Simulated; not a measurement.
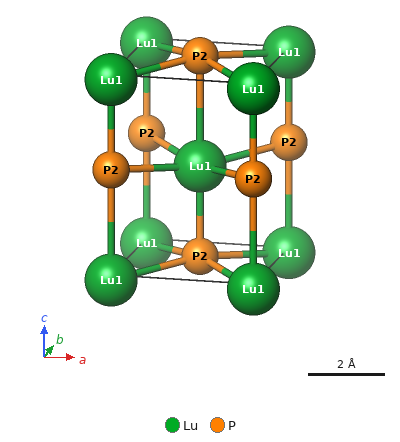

The structure as given in the input (ball-and-stick view of the cell 2 times as large as that of the calculation, set on its symmetry axes, seen slightly off an axis; atoms are numbered from 1 in the order of the input). An atom can appear more than once, as a periodic image. Near neighbours in the periodic cell (some may lie outside the picture): Lu has 6 P at 2.49 to 3.04 Å; P has 6 Lu at 2.49 to 3.04 Å.

# LuP: a failed or faulty run and its cure

System: LuP (2 atoms in the cell).
Method of run A: DFT, PBEsol, all-electron LAPW.

The structure derives from a Materials Project entry. Text and figures count atoms from 1; the logs count them from 0 in places.

Input file, run A:
```yaml
crystal:
  lattice:
    - [0.0, 2.7618574834, 2.7618574834]
    - [2.7618574834, 0.0, 2.7618574834]
    - [2.7618574834, 2.7618574834, 0.0]
  atoms:
    - { symbol: Lu, position: [0.025, 0.025, -0.025] }
    - { symbol: P, position: [0.475, 0.475, 0.525] }
kpoints:
  mp_grid: { grid: [9, 9, 9] }
scf:
  max_iter: 100
hamiltonian:
  xc: pbesol
  pseudopotentials: { kind: all_electron, lapw: { basis_error: 0.001 } }
output:
  forces: true
  stress: true
  eigenvalues: true
  populations: true
```

Launched with:
```bash
dft run input.yaml --threads 1 --pin off --max-ram 2048MiB --backend cpu --events-out ev --progress --plain --runs-dir out
```

Hardware: 1 thread of Arm Neoverse V2, 112 GiB of memory available, shared host.

Output (run A):
```
Error: YAML parse error: `scf.occupations.method` is required: fixed only where the cell keeps a band gap throughout the run, explicit beside scf.occupations.values (under evaluate: without them), else a smearing such as fermi_dirac (scf.occupations.width is optional; its entry in the input reference gives the default)
```

What went wrong, and how is the input to be mended?

A setting was made wrong on purpose: no occupation method (`scf.occupations`). The program refused the input: “YAML parse error: `scf.occupations.method` is required: fixed only where the cell keeps a band gap throughout the run, explicit beside scf.occupations.values (under evaluate: without them), else a smearing such as fermi_dirac (scf.occupations.width is optional; its entry in the input reference gives the default)”

A run of the same system that converges differs from this input as follows (lines with − go, lines with + come):
```diff
-  max_iter: 100
+  occupations: { method: fermi_dirac, width: 0.05 }
```

Output, shortened to warnings, some set-up lines, iterations and results (run B):
```
Basis set: ecut = 278.794722850276 eV, 459 PW (Γ), exchange–correlation at level 2
Symmetry: 8 space group operations
k-points: 75 of 729 (time reversal used)
Initial density: superposition of atomic densities (chi_scale 0.1, normalization cell, long waves kept (reshape's long-wave potential 0.00 eV rms))
[...]
SCF iter   1: F=—  HF=-405418.970746 eV  |F-HF|=—  |Δ(HF+E_count)|=         —  Δρ=4.25e-2  dr2=1.52e0  ethr=2.81e-3  ⟨swp⟩=2.0  Hψ=15188  notcnv=0
SCF iter   2: F=—  HF=-405418.620732 eV  |F-HF|=—  |Δ(HF+E_count)|=   3.50e-1  Δρ=2.46e-2  dr2=4.92e-1  ethr=2.81e-3  ⟨swp⟩=2.0  Hψ=7373  notcnv=0
SCF iter   3: F=—  HF=-405418.495472 eV  |F-HF|=—  |Δ(HF+E_count)|=   1.25e-1  Δρ=7.67e-3  dr2=1.61e-2  ethr=2.97e-5  ⟨swp⟩=2.0  Hψ=12704  notcnv=0
SCF iter   4: F=—  HF=-405418.457072 eV  |F-HF|=—  |Δ(HF+E_count)|=   3.84e-2  Δρ=4.16e-3  dr2=4.98e-3  ethr=2.97e-5  ⟨swp⟩=2.9  Hψ=7413  notcnv=0
SCF iter   5: F=—  HF=-405418.456047 eV  |F-HF|=—  |Δ(HF+E_count)|=         —  Δρ=1.17e-3  dr2=5.75e-4  ethr=9.22e-6  ⟨swp⟩=2.0  Hψ=7136  notcnv=0
SCF iter   6: F=—  HF=-405418.456086 eV  |F-HF|=—  |Δ(HF+E_count)|=   3.86e-5  Δρ=2.87e-4  dr2=5.01e-5  ethr=1.06e-6  ⟨swp⟩=2.0  Hψ=7136  notcnv=0
SCF iter   7: F=—  HF=-405418.456069 eV  |F-HF|=—  |Δ(HF+E_count)|=   1.67e-5  Δρ=3.74e-5  dr2=6.32e-7  ethr=9.28e-8  ⟨swp⟩=2.1  Hψ=7140  notcnv=0
SCF iter   8: F=-405418.456069 eV  HF=-405418.456069 eV  |F-HF|=1.25e-8  |Δ(HF+E_count)|=   5.12e-8  Δρ=6.50e-6  dr2=1.00e-8  ethr=1.17e-9  ⟨swp⟩=2.9  Hψ=7241  notcnv=0
SCF 1 converged in 8 iterations: F = -405418.456069 eV  dr2 = 1.00e-8
SCF converged after 8 iterations
Free energy (F): -405418.456069 eV
Harris-Foulkes:  -405418.456069 eV  (|F-HF|=1.25e-8)
Internal energy: -405418.454959 eV  (E = F + TS)
E sigma→0 (E₀):  -405418.455514 eV
Entropy (-TS):   -0.001111 eV (-0.555 meV/atom)
Fermi energy:    13.735737 eV
--- Per-component energies (eV) ---
  E_band       = -4634.100137
  E_kinetic    = 448663.410997
  E_xc         = -8704.305862
  E_electrostatic = -845377.560094  (all electrons and nuclei)
  E_smearing   = -0.001111  (= −TS)
  E_closure    = 0.000000  (closes the sum)
  E_atoms      = -405404.819329  (free atoms, spherical and without spin; not in F)
  Σ components = -405418.456069   (vs F -405418.456069, Δ=0.00e0)
  Basis errors (estimates in eV, not in F): energy 4.2e-4 per atom: plane waves 3.7e-4 (2.1e-4 summed), levels above the bands 5.4e-76, relativity 2.8e-8, radial functions 4.3e-5, core shells 6.2e-8; eigenvalues (radial functions only) 1.5e-6; not estimated: angular momenta, meshes, grids; target …
--- Forces (eV/Å), atoms counted from 1 ---
  atom   1  Lu     0.00000000     0.00000000    -1.86584735
  atom   2  P      0.00000000     0.00000000     1.86581718
  max |Σ_I F_I| component: 3.02e-5 eV/Å
--- Stress (GPa, compression-positive) ---
       -4.006602       0.000000       0.000000
        0.000000      -4.006602      -0.000000
        0.000000      -0.000000       6.214712
  P = ⅓ Tr σ = -0.5995 GPa (-5.995 kbar)
--- Löwdin populations: 2 sites ---
  site symbol       q [e]
     0     Lu     70.6215
     1      P     15.3331
  spilling = 0.000528 (of n_electrons = 86.000000)
```

The two runs side by side:

```csv
quantity,run A,run B
outcome,refused,converged
free energy per atom (eV),–,−202709.2280
pressure (GPa),–,−0.60
volume per atom (Å³),–,21.07
largest force (eV/Å),–,1.866
SCF iterations,–,8
irreducible k-points,–,75
plane waves at Γ,–,459
```
